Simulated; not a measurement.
Pb

```yaml
crystal:
  lattice:
    - [3.47256, 0.00000, 0.00000]
    - [-1.73628, 3.00732, 0.00000]
    - [0.00000, 0.00000, 5.72820]
  atoms:
    - { symbol: Pb, position: [0.33333, 0.66667, 0.25000] }
    - { symbol: Pb, position: [0.66667, 0.33333, 0.75000] }
```

Space group P6₃/mmc; a structure from a database of computed crystals, not necessarily the ambient phase.

All numbers below come from an electronic-structure code, DFT PBEsol, scalar-relativistic, plane waves, PAW.

What can the converged valence pseudo-density and electron localisation function tell about the bonding?

Answer. Pb–Pb (3.47 Å): the density is about 0.13 e/Å³ at the midpoint; the ELF is about 0.20 at the midpoint (no shared electron pair shows on this line).

Metal or insulator at this level of theory?

Answer. It has no gap at the Fermi level in this calculation.

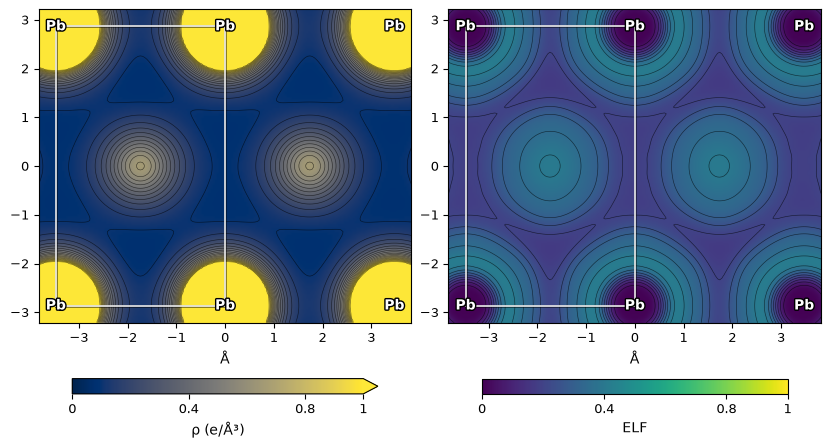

Computed valence pseudo-density and electron localisation function on the (100) plane of the conventional cell, in this order. 

Time and hardware: a run of the PBEsol cell relaxation behind this (2 atoms in its input) needed 21 s on one thread of AMD EPYC 9R14 (Zen 4), with a peak memory of 0.49 GiB. The host was shared, so the time is rough. The program was a development build.
